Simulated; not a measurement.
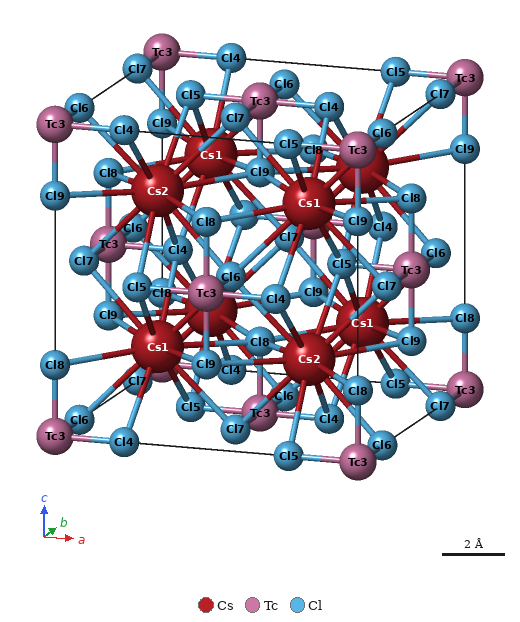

The input geometry of the first run (ball-and-stick view of the cell 4 times as large as that of the calculation, set on its symmetry axes, seen slightly off an axis; atoms are numbered from 1 in the order of the input).

## Cs2TcCl6: a changed input and its effect

System: Cs2TcCl6 (9 atoms in the cell, total charge −1).
Method of the first run: DFT PBE, scalar-relativistic, plane waves, PAW, spin-polarised.

The structure derives from a Materials Project entry. Text and figures count atoms from 1; the logs count them from 0 in places.

Input, the first run:
```yaml
crystal:
  lattice:
    - [0.0, 5.18245291, 5.18245291]
    - [5.18245291, 0.0, 5.18245291]
    - [5.18245291, 5.18245291, 0.0]
  atoms:
    - { symbol: Cs, position: [0.25, 0.25, 0.25], spin: 0.01 }
    - { symbol: Cs, position: [0.75, 0.75, 0.75], spin: 0.01 }
    - { symbol: Tc, position: [0.0, 0.0, 0.0], spin: 1.97 }
    - { symbol: Cl, position: [0.77149873, 0.22850127, 0.22850127], spin: 0.05 }
    - { symbol: Cl, position: [0.22850127, 0.77149873, 0.77149873], spin: 0.05 }
    - { symbol: Cl, position: [0.22850127, 0.77149873, 0.22850127], spin: 0.05 }
    - { symbol: Cl, position: [0.77149873, 0.22850127, 0.77149873], spin: 0.05 }
    - { symbol: Cl, position: [0.22850127, 0.22850127, 0.77149873], spin: 0.05 }
    - { symbol: Cl, position: [0.77149873, 0.77149873, 0.22850127], spin: 0.05 }
magnetization:
  spin_polarized: true
total_charge: -1.0
basis:
  ecutwfc: 600
  fft_grid_basis: typed
kpoints:
  mp_grid: { grid: [4, 4, 4] }
hamiltonian:
  xc: pbe
scf:
  occupations: { method: gaussian, width: 0.05 }
output:
  forces: true
  stress: true
  eigenvalues: true
  bader: true
  write_density: true
  volumetric_format: npy
  populations: true
```

Launched with:
```bash
dft run input.yaml --threads 2 --pin off --max-ram 4096MiB --backend cpu --events-out ev --progress --plain --runs-dir out
```

Hardware: 2 threads of Arm Neoverse N1, 90 GiB of memory available, shared host.

Output, shortened to warnings, some set-up lines, iterations and results (the first run):
```
Basis set: ecut = 600 eV, 9377 PW (Γ), exchange–correlation on 120×120×120 points (8 copies of the dense FFT grid, shifted against one another)
Symmetry: 48 space group operations
k-points: 8 of 64
Initial density: superposition of atomic densities (chi_scale 0.1, normalization cell, long waves kept (reshape's long-wave potential 0.00 eV rms))
[...]
SCF iter   1: F=—  HF=-23225.783011 eV  |F-HF|=—  |Δ(HF+E_count)|=         —  Δρ=2.45e-2 (↑2.45e-2 ↓2.09e-2)  dr2=9.25e0  dr2_m=1.18e-1  M=2.000 μB ∫|m|=2.123 μB  β_m=0.30  …
SCF iter   2: F=—  HF=-23224.199041 eV  |F-HF|=—  |Δ(HF+E_count)|=    1.58e0  Δρ=1.54e-2 (↑1.54e-2 ↓1.14e-2)  dr2=3.15e0  dr2_m=6.43e-2  M=2.000 μB ∫|m|=2.136 μB  β_m=0.48  …
SCF iter   3: F=—  HF=-23224.114847 eV  |F-HF|=—  |Δ(HF+E_count)|=   8.42e-2  Δρ=5.79e-3 (↑5.79e-3 ↓3.68e-3)  dr2=5.68e-1  dr2_m=9.02e-3  M=2.000 μB ∫|m|=2.158 μB  β_m=0.74  …
SCF iter   4: F=—  HF=-23224.385027 eV  |F-HF|=—  |Δ(HF+E_count)|=   2.70e-1  Δρ=1.48e-3 (↑1.46e-3 ↓1.48e-3)  dr2=1.10e-1  dr2_m=1.39e-4  M=2.000 μB ∫|m|=2.164 μB  β_m=0.87  …
SCF iter   5: F=—  HF=-23224.338553 eV  |F-HF|=—  |Δ(HF+E_count)|=   4.65e-2  Δρ=1.01e-3 (↑1.01e-3 ↓9.50e-4)  dr2=2.04e-2  dr2_m=2.72e-4  M=2.000 μB ∫|m|=2.162 μB  β_m=0.94  …
SCF iter   6: F=—  HF=-23224.347717 eV  |F-HF|=—  |Δ(HF+E_count)|=   9.16e-3  Δρ=2.61e-4 (↑2.57e-4 ↓2.61e-4)  dr2=2.68e-3  dr2_m=7.82e-6  M=2.000 μB ∫|m|=2.162 μB  β_m=0.97  …
SCF iter   7: F=—  HF=-23224.348619 eV  |F-HF|=—  |Δ(HF+E_count)|=   9.02e-4  Δρ=1.48e-4 (↑1.31e-4 ↓1.48e-4)  dr2=5.48e-4  dr2_m=3.28e-6  M=2.000 μB ∫|m|=2.162 μB  β_m=0.98  …
SCF iter   8: F=—  HF=-23224.348963 eV  |F-HF|=—  |Δ(HF+E_count)|=   3.44e-4  Δρ=5.38e-5 (↑5.23e-5 ↓5.38e-5)  dr2=6.88e-5  dr2_m=1.58e-7  M=2.000 μB ∫|m|=2.162 μB  β_m=0.99  …
SCF iter   9: F=—  HF=-23224.349027 eV  |F-HF|=—  |Δ(HF+E_count)|=   6.34e-5  Δρ=2.17e-5 (↑1.64e-5 ↓2.17e-5)  dr2=8.46e-6  dr2_m=7.02e-8  M=2.000 μB ∫|m|=2.162 μB  β_m=1.00  …
SCF iter  10: F=—  HF=-23224.349029 eV  |F-HF|=—  |Δ(HF+E_count)|=   2.72e-6  Δρ=3.38e-6 (↑3.23e-6 ↓3.38e-6)  dr2=1.56e-7  dr2_m=5.93e-10  M=2.000 μB ∫|m|=2.162 μB  β_m=1.00  …
SCF iter  11: F=—  HF=-23224.349029 eV  |F-HF|=—  |Δ(HF+E_count)|=   1.83e-7  Δρ=8.05e-7 (↑7.55e-7 ↓8.05e-7)  dr2=1.04e-8  dr2_m=2.29e-11  M=2.000 μB ∫|m|=2.162 μB  β_m=1.00  …
SCF iter  12: F=-23224.349029 eV  HF=-23224.349029 eV  |F-HF|=4.62e-9  |Δ(HF+E_count)|=   1.64e-8  Δρ=5.21e-7 (↑4.70e-7 ↓5.21e-7)  dr2=6.91e-9  dr2_m=1.67e-11  M=2.000 μB …
SCF 1 converged in 12 iterations: F = -23224.349029 eV  dr2 = 6.91e-9
SCF converged after 12 iterations
Magnetization: 2.0000 μB (39.0000 up, 37.0000 down)
Absolute magnetization: 2.1602 μB (∫|ρ↑−ρ↓|, with the PAW one-centre terms)
Spin contamination: 0.0084 ħ² per cell (⟨S²⟩ above its minimum at these occupations)
Per-site moments (μB) at R_I (Å): [(0.0034529253689581725, 1.5144179707542924), (0.0034529253689581634, 1.5144179707542924), (1.3310601066487076, 0.9769625841114115), (0.03127503984767382, 0.9769625841114115), (0.03127503984767389, 0.9769625841114115), (0.03127503984767381, 0.9769625841114115), …
Free energy (F): -23224.349029 eV
Harris-Foulkes:  -23224.349029 eV  (|F-HF|=4.62e-9)
Internal energy: -23224.335112 eV  (E = F + TS)
E sigma→0 (E₀):  -23224.342071 eV
Entropy (-TS):   -0.013918 eV (-1.546 meV/atom)
Fermi energy:    5.325202 eV
--- Per-component energies (eV) ---
  E_band       = -510.586446
  E_kinetic    = 1889.986419
  E_local      = -5188.121454  (includes V_loc(G=0)·N_el)
  E_nonlocal   = 519.670549
  E_hartree    = 1851.733105
  E_xc         = -1240.148465
  E_vxc        = -1291.873861  (∫ρ·V_xc dr)
  E_paw        = -17368.431680  (= ΣΔE_a)
  E_vpaw       = -143.709303  (= ΣTr[D̂ρ^β])
  E_aug_tail   = 0.000105  (compensation charges beyond the density's cutoff)
  E_ewald      = -3689.023690
  E_smearing   = -0.013918  (= −TS)
  E_closure    = -0.000000  (closes the sum)
  E_deformation_potential = -10.881976  (in the stress; not in F)
  Σ components = -23224.349029   (vs F -23224.349029, Δ=0.00e0)
--- Forces (eV/Å), atoms counted from 1 ---
  atom   1  Cs     0.00000000     0.00000000     0.00000000
  atom   2  Cs    -0.00000000     0.00000000     0.00000000
  atom   3  Tc    -0.00000000    -0.00000000    -0.00000000
  atom   4  Cl     0.49379296    -0.00000000    -0.00000000
  atom   5  Cl    -0.49379296     0.00000000     0.00000000
  atom   6  Cl     0.00000000     0.49379296    -0.00000000
  atom   7  Cl    -0.00000000    -0.49379296    -0.00000000
  atom   8  Cl    -0.00000000     0.00000000     0.49379296
  atom   9  Cl     0.00000000     0.00000000    -0.49379296
  max |Σ_I F_I| component: 3.89e-16 eV/Å
--- Stress (GPa, compression-positive) ---
        0.443060       0.000000      -0.000000
        0.000000       0.443060       0.000000
       -0.000000       0.000000       0.443060
  P = ⅓ Tr σ = 0.4431 GPa (4.431 kbar)
--- Löwdin populations: 9 sites ---
  site symbol       q [e]    m [muB]
     0     Cs      8.2620     0.0027
     1     Cs      8.2620     0.0027
     2     Tc     14.2710     1.7087
     3     Cl      7.4752     0.0443
     4     Cl      7.4752     0.0443
     5     Cl      7.4752     0.0443
[...]
```

The input of the second run differs as follows (lines with − go, lines with + come):
```diff
-    - [0.0, 5.18245291, 5.18245291]
-    - [5.18245291, 0.0, 5.18245291]
-    - [5.18245291, 5.18245291, 0.0]
+    - [0.0, 5.3819712337, 5.3819712337]
+    - [5.3819712337, 0.0, 5.3819712337]
+    - [5.3819712337, 5.3819712337, 0.0]
-total_charge: -1.0
+  elf: true
```

Predict how the results change.

The total energies belong to different systems, so their difference says nothing on which is more stable or more accurate. A gap of 1.45 eV opens on the mesh, where the first run has none. The net moment of the cell goes from 2.00 to 3.00 μB. The pressure goes from 0.44 to −2.35 GPa. The largest force goes from 0.494 to 0.852 eV/Å. The volume per atom goes from 30.93 to 34.64 Å³. A charged cell is computed with a uniform neutralising background, so its energy and pressure depend on the cell and aren't those of a real crystal. The SCF takes 11 iterations against 12. The plane waves at Γ go from 9377 to 10417.

Output, shortened to warnings, some set-up lines, iterations and results (the second run):
```
Basis set: ecut = 600 eV, 10417 PW (Γ), exchange–correlation on 128×128×128 points (8 copies of the dense FFT grid, shifted against one another)
Symmetry: 48 space group operations
k-points: 8 of 64
Initial density: superposition of atomic densities (chi_scale 0.1, normalization cell, long waves kept (reshape's long-wave potential 0.00 eV rms))
[...]
SCF iter   1: F=—  HF=-23231.871803 eV  |F-HF|=—  |Δ(HF+E_count)|=         —  Δρ=2.84e-2 (↑2.84e-2 ↓1.93e-2)  dr2=1.28e1  dr2_m=3.32e-1  M=3.000 μB ∫|m|=3.142 μB  β_m=0.30  …
SCF iter   2: F=—  HF=-23229.467832 eV  |F-HF|=—  |Δ(HF+E_count)|=    2.40e0  Δρ=1.62e-2 (↑1.62e-2 ↓1.07e-2)  dr2=3.32e0  dr2_m=2.14e-1  M=3.000 μB ∫|m|=3.197 μB  β_m=0.43  …
SCF iter   3: F=—  HF=-23228.846929 eV  |F-HF|=—  |Δ(HF+E_count)|=   6.21e-1  Δρ=6.44e-3 (↑6.44e-3 ↓6.02e-3)  dr2=7.00e-1  dr2_m=5.79e-2  M=3.000 μB ∫|m|=3.261 μB  β_m=0.72  …
SCF iter   4: F=—  HF=-23229.078644 eV  |F-HF|=—  |Δ(HF+E_count)|=   2.32e-1  Δρ=1.58e-3 (↑1.14e-3 ↓1.58e-3)  dr2=6.17e-2  dr2_m=1.12e-3  M=3.000 μB ∫|m|=3.306 μB  β_m=0.81  …
SCF iter   5: F=—  HF=-23229.065302 eV  |F-HF|=—  |Δ(HF+E_count)|=   1.33e-2  Δρ=6.98e-4 (↑5.45e-4 ↓6.98e-4)  dr2=9.38e-3  dr2_m=1.94e-4  M=3.000 μB ∫|m|=3.308 μB  β_m=0.91  …
SCF iter   6: F=—  HF=-23229.069953 eV  |F-HF|=—  |Δ(HF+E_count)|=   4.65e-3  Δρ=2.54e-4 (↑1.19e-4 ↓2.54e-4)  dr2=9.08e-4  dr2_m=3.46e-5  M=3.000 μB ∫|m|=3.306 μB  β_m=0.95  …
SCF iter   7: F=—  HF=-23229.070154 eV  |F-HF|=—  |Δ(HF+E_count)|=   2.01e-4  Δρ=8.27e-5 (↑7.38e-5 ↓8.27e-5)  dr2=1.81e-4  dr2_m=7.39e-7  M=3.000 μB ∫|m|=3.306 μB  β_m=0.98  …
SCF iter   8: F=—  HF=-23229.070181 eV  |F-HF|=—  |Δ(HF+E_count)|=   2.63e-5  Δρ=1.62e-5 (↑1.62e-5 ↓1.35e-5)  dr2=5.28e-6  dr2_m=2.56e-8  M=3.000 μB ∫|m|=3.305 μB  β_m=0.94  …
SCF iter   9: F=—  HF=-23229.070196 eV  |F-HF|=—  |Δ(HF+E_count)|=   1.50e-5  Δρ=7.36e-6 (↑6.56e-6 ↓7.36e-6)  dr2=1.42e-6  dr2_m=6.30e-9  M=3.000 μB ∫|m|=3.305 μB  β_m=0.97  …
SCF iter  10: F=—  HF=-23229.070196 eV  |F-HF|=—  |Δ(HF+E_count)|=   2.13e-7  Δρ=1.27e-6 (↑1.00e-6 ↓1.27e-6)  dr2=2.38e-8  dr2_m=5.60e-10  M=3.000 μB ∫|m|=3.305 μB  β_m=0.96  …
SCF iter  11: F=-23229.070196 eV  HF=-23229.070196 eV  |F-HF|=9.68e-10  |Δ(HF+E_count)|=   1.99e-8  Δρ=2.85e-7 (↑2.85e-7 ↓2.25e-7)  dr2=1.30e-9  dr2_m=1.02e-11  M=3.000 μB …
SCF 1 converged in 11 iterations: F = -23229.070196 eV  dr2 = 1.30e-9
SCF converged after 11 iterations
Magnetization: 3.0000 μB (39.0000 up, 36.0000 down)
Absolute magnetization: 3.3023 μB (∫|ρ↑−ρ↓|, with the PAW one-centre terms)
Spin contamination: 0.0219 ħ² per cell (⟨S²⟩ above its minimum at these occupations)
Per-site moments (μB) at R_I (Å): [(0.004941194128143202, 1.5727212761877132), (0.004941194128143322, 1.5727212761877132), (2.1270309927931126, 1.014574491153231), (0.0446506320897771, 1.0145744911532315), (0.044650632089777174, 1.014574491153231), (0.04465063208977714, 1.0145744911532315), …
Free energy (F): -23229.070196 eV
Harris-Foulkes:  -23229.070196 eV  (|F-HF|=9.68e-10)
Internal energy: -23229.070196 eV  (E = F + TS)
E sigma→0 (E₀):  -23229.070196 eV
Fermi energy:    2.662714 eV
--- Per-component energies (eV) ---
  E_band       = -608.406093
  E_kinetic    = 1861.765616
  E_local      = -5353.928379  (includes V_loc(G=0)·N_el)
  E_nonlocal   = 517.611677
  E_hartree    = 1890.968748
  E_xc         = -1226.081888
  E_vxc        = -1273.151116  (∫ρ·V_xc dr)
  E_paw        = -17367.140423  (= ΣΔE_a)
  E_vpaw       = -142.643103  (= ΣTr[D̂ρ^β])
  E_aug_tail   = 0.000106  (compensation charges beyond the density's cutoff)
  E_ewald      = -3552.265653
  E_smearing   = -0.000000  (= −TS)
  E_closure    = 0.000000  (closes the sum)
  Σ components = -23229.070196   (vs F -23229.070196, Δ=0.00e0)
--- Forces (eV/Å), atoms counted from 1 ---
  atom   1  Cs    -0.00000000    -0.00000000    -0.00000000
  atom   2  Cs     0.00000000    -0.00000000    -0.00000000
  atom   3  Tc     0.00000000     0.00000000     0.00000000
  atom   4  Cl    -0.85239042    -0.00000000     0.00000000
  atom   5  Cl     0.85239042     0.00000000     0.00000000
  atom   6  Cl     0.00000000    -0.85239042    -0.00000000
  atom   7  Cl    -0.00000000     0.85239042    -0.00000000
  atom   8  Cl    -0.00000000     0.00000000    -0.85239042
  atom   9  Cl    -0.00000000     0.00000000     0.85239042
  max |Σ_I F_I| component: 4.38e-16 eV/Å
--- Stress (GPa, compression-positive) ---
       -2.350723      -0.000000       0.000000
       -0.000000      -2.350723       0.000000
        0.000000       0.000000      -2.350723
  P = ⅓ Tr σ = -2.3507 GPa (-23.507 kbar)
--- Löwdin populations: 9 sites ---
  site symbol       q [e]    m [muB]
     0     Cs      8.2194     0.0106
     1     Cs      8.2194     0.0106
     2     Tc     13.8784     2.5666
     3     Cl      7.4035     0.0648
     4     Cl      7.4035     0.0648
     5     Cl      7.4035     0.0648
     6     Cl      7.4035     0.0648
     7     Cl      7.4035     0.0648
     8     Cl      7.4035     0.0648
[...]
```

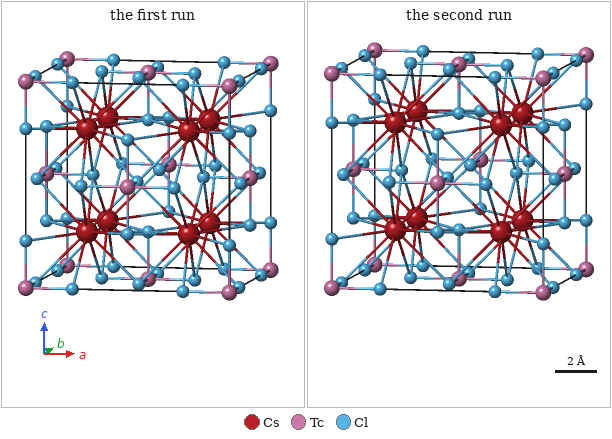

The two input geometries at one scale (ball-and-stick view of the cell 4 times as large as that of the calculation, set on its symmetry axes, seen slightly off an axis). The atoms keep their places relative to the cell (all moves are under 0.005 Å). The volume changes by +12.0 %, with a = b = c 10.365 → 10.764 Å (+3.8 %). Among the contacts that change: Cl–Cs 3.671 → 3.813 Å, Cl–Tc 2.368 → 2.460 Å.

The two runs side by side:

| quantity | the first run | the second run |
| --- | --- | --- |
| outcome | converged | converged |
| free energy per atom (eV) | −2580.4832 | −2581.0078 |
| energy per atom, smearing taken to zero (eV) | −2580.4825 | −2581.0078 |
| gap on the mesh (eV) | 0.00 | 1.45 |
| net moment of the cell (μB) | 2.00 | 3.00 |
| absolute moment of the cell (μB) | 2.16 | 3.30 |
| pressure (GPa) | 0.44 | −2.35 |
| volume per atom (Å³) | 30.93 | 34.64 |
| largest force (eV/Å) | 0.494 | 0.852 |
| SCF iterations | 12 | 11 |
| irreducible k-points | 8 | 8 |
| plane waves at Γ | 9377 | 10417 |
| wall time (shared host) | 85 s | 91 s |
